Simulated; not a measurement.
## A series of single points on AlRu

System: AlRu (Pmm2, 4 atoms in the cell).
Method: DFT PBE, scalar-relativistic, plane waves, PAW, PAW set soft_1, no spin polarisation.

The 6 runs differ only in the geometry, by a shift of atoms along one path in a fixed cell. The shift s is measured from run 4: Ru4 moves along the Cartesian direction (1.00, 0.00, 0.00), and Ru3 with it in fixed proportion. The structure derives from an entry of the Crystallography Open Database.

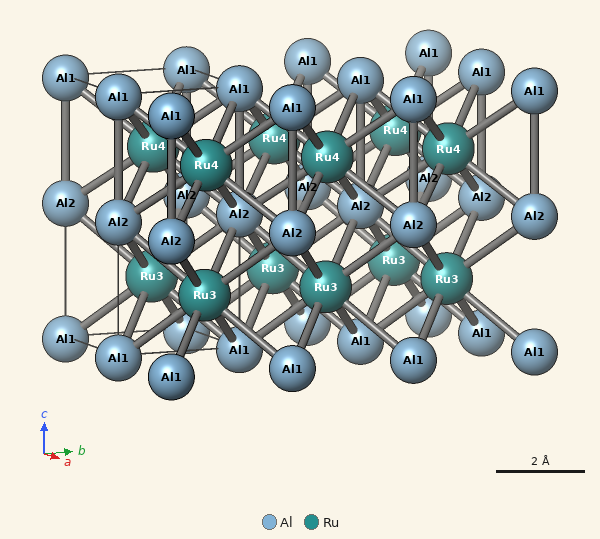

Figure 1. The structure of run 4 (ball-and-stick view of the cell of the calculation, repeated 2 × 3 × 1, seen slightly off an axis; atoms are numbered from 1 in the order of the input). An atom can appear more than once, as a periodic image.

### Input of run 4
```yaml
crystal:
  lattice:
    - [3.0038895946, 0.0, 0.0]
    - [0.0, 3.0038895946, 0.0]
    - [0.0, 0.0, 6.0077791893]
  atoms:
    - { symbol: Al, position: [0.0, 0.0, -0.0099870515] }
    - { symbol: Al, position: [0.0, 0.0, 0.5099870515] }
    - { symbol: Ru, position: [0.4838209766, 0.5, 0.25] }
    - { symbol: Ru, position: [0.5161790234, 0.5, 0.75] }
basis:
  ecutwfc: 420
kpoints:
  mp_grid: { grid: [14, 14, 8] }
hamiltonian:
  xc: pbe
  pseudopotentials: { kind: paw, paw: { folder: soft_1 } }
scf:
  occupations: { method: gaussian, width: 0.15 }
output:
  forces: true
  stress: true
  eigenvalues: true
```

Command:
```bash
dft run input.yaml --threads 2 --pin off --max-ram 4096MiB --backend cpu --events-out ev --progress --plain --runs-dir out
```

Lattice vectors (Å) and fractional positions of run 4:
```
   3.003890    0.000000    0.000000
   0.000000    3.003890    0.000000
   0.000000    0.000000    6.007779
Al  0.000000  0.000000 -0.009987
Al  0.000000  0.000000  0.509987
Ru  0.483821  0.500000  0.250000
Ru  0.516179  0.500000  0.750000
```

Run 2 differs from it as follows:
```diff
-    - { symbol: Ru, position: [0.4838209766, 0.5, 0.25] }
-    - { symbol: Ru, position: [0.5161790234, 0.5, 0.75] }
+    - { symbol: Ru, position: [0.4946069922, 0.5, 0.25] }
+    - { symbol: Ru, position: [0.5053930078, 0.5, 0.75] }
```

### Results, with one run withheld

```tsv
run	shift s of Ru4 (Å)	free energy per atom, from the lowest run given (meV)	pressure (GPa)	force along the path (eV/Å)
1	−0.0486	0.00	0.38	0.000
2	−0.0324	?	?	?
3	−0.0162	2.38	0.47	−0.588
4	0.0000	5.35	0.58	−0.879
5	0.0162	9.50	0.73	−1.166
6	0.0324	14.79	0.93	−1.449
```

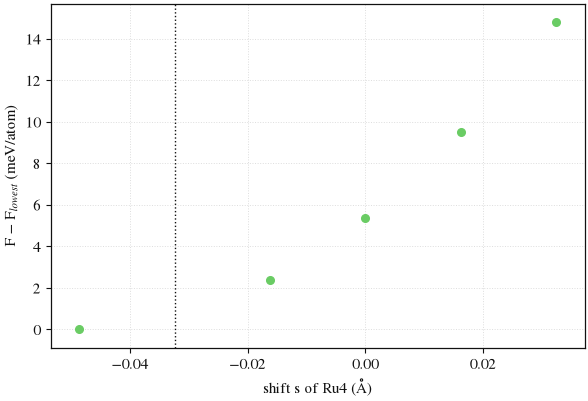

Figure 2. Free energy per atom of the runs given; the dotted line marks run 2.

Fit the runs given and predict run 2.

A cubic polynomial in the coordinate, fitted to the 5 runs given, misses them by under 0.01 meV per atom. With x = s + 0.0032, it reads F = 4.6729 + 205.64 x + 2231.4 x² − 687.88 x³ (meV per atom). At run 2 it gives 0.59 meV per atom, and the run itself gives 0.60. The slope of the fit gives a force −dF/ds of −0.294 eV/Å along the path (summed over the atoms that move), and the printed forces give −0.295 eV/Å. The fit has its minimum at s = −0.0483 Å.

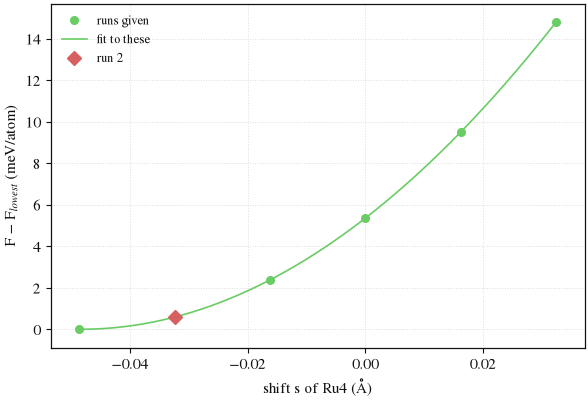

Figure 3. The fit and the withheld run.

### Output, shortened to warnings, some set-up lines, iterations and results (run 2)
```
Basis set: ecut = 420 eV, 1013 PW (Γ), exchange–correlation on 48×48×90 points (8 copies of the dense FFT grid, shifted against one another)
Symmetry: 4 space group operations
k-points: 320 of 1568 (time reversal used)
Initial density: superposition of atomic densities (chi_scale 0.1, normalization cell, long waves kept (reshape's long-wave potential 0.00 eV rms))
[...]
SCF iter   1: F=—  HF=-12836.822053 eV  |F-HF|=—  |Δ(HF+E_count)|=         —  Δρ=1.11e-1  dr2=8.64e0  ethr=3.10e-3  ⟨swp⟩=5.4  Hψ=30577  notcnv=0
SCF iter   2: F=—  HF=-12835.274944 eV  |F-HF|=—  |Δ(HF+E_count)|=    1.55e0  Δρ=4.59e-2  dr2=1.45e0  ethr=3.10e-3  ⟨swp⟩=2.3  Hψ=15693  notcnv=0  defer=42
SCF iter   3: F=—  HF=-12835.006625 eV  |F-HF|=—  |Δ(HF+E_count)|=   2.68e-1  Δρ=9.77e-3  dr2=4.89e-2  ethr=3.10e-3  ⟨swp⟩=2.0  Hψ=11334  notcnv=0  defer=42
SCF iter   4: F=—  HF=-12835.000099 eV  |F-HF|=—  |Δ(HF+E_count)|=   6.53e-3  Δρ=2.01e-3  dr2=4.07e-3  ethr=1.29e-4  ⟨swp⟩=1.1  Hψ=10026  notcnv=0  defer=42
SCF iter   5: F=—  HF=-12834.999215 eV  |F-HF|=—  |Δ(HF+E_count)|=   8.84e-4  Δρ=5.27e-4  dr2=1.60e-4  ethr=1.07e-5  ⟨swp⟩=2.1  Hψ=12042  notcnv=0  defer=42
SCF iter   6: F=—  HF=-12834.999165 eV  |F-HF|=—  |Δ(HF+E_count)|=   5.05e-5  Δρ=9.10e-5  dr2=5.88e-6  ethr=4.22e-7  ⟨swp⟩=2.1  Hψ=10309  notcnv=0  defer=42
SCF iter   7: F=—  HF=-12834.999181 eV  |F-HF|=—  |Δ(HF+E_count)|=   1.59e-5  Δρ=1.16e-5  dr2=6.27e-8  ethr=2.63e-10  ⟨swp⟩=4.2  Hψ=34469  notcnv=0
SCF iter   8: F=-12834.999181 eV  HF=-12834.999181 eV  |F-HF|=1.82e-9  |Δ(HF+E_count)|=   4.83e-9  Δρ=2.30e-6  dr2=3.16e-9  ethr=1.65e-10  ⟨swp⟩=2.1  Hψ=24133  notcnv=0
SCF 1 converged in 8 iterations: F = -12834.999181 eV  dr2 = 3.16e-9
SCF converged after 8 iterations
Free energy (F): -12834.999181 eV
Harris-Foulkes:  -12834.999181 eV  (|F-HF|=1.82e-9)
Internal energy: -12834.957627 eV  (E = F + TS)
E sigma→0 (E₀):  -12834.978404 eV
Entropy (-TS):   -0.041553 eV (-10.388 meV/atom)
Fermi energy:    15.780330 eV
--- Per-component energies (eV) ---
  E_band       = -251.948757
  E_kinetic    = 975.169045
  E_local      = -3647.645027  (includes V_loc(G=0)·N_el)
  E_nonlocal   = 850.635411
  E_hartree    = 1323.293220
  E_xc         = -418.376843
  E_vxc        = -492.209100  (∫ρ·V_xc dr)
  E_paw        = -7945.337586  (= ΣΔE_a)
  E_vpaw       = -584.483848  (= ΣTr[D̂ρ^β])
  E_aug_tail   = 0.001333  (compensation charges beyond the density's cutoff)
  E_ewald      = -3972.697180
  E_smearing   = -0.041553  (= −TS)
  E_closure    = 0.000000  (closes the sum)
  Σ components = -12834.999181   (vs F -12834.999181, Δ=0.00e0)
--- Forces (eV/Å), atoms counted from 1 ---
  atom   1  Al     0.02209513     0.00000000     0.64745957
  atom   2  Al     0.02209513     0.00000000    -0.64745957
  atom   3  Ru     0.12516284     0.00000000     0.00000000
  atom   4  Ru    -0.16935356     0.00000000     0.00000000
  max |Σ_I F_I| component: 4.69e-7 eV/Å
--- Stress (GPa, compression-positive) ---
        0.386133       0.000000       0.000000
        0.000000       0.396980       0.000000
        0.000000       0.000000       0.437708
  P = ⅓ Tr σ = 0.4069 GPa (4.069 kbar)
```

Timing: 6 timed runs behind this (PBE single point; inputs of 4 atoms) needed 2.5 to 7.6 s of wall time each (median 6.3 s), on 2 threads of AMD EPYC 9R45 (Zen 5). The hosts were shared, so the times are rough. The program was a development build.
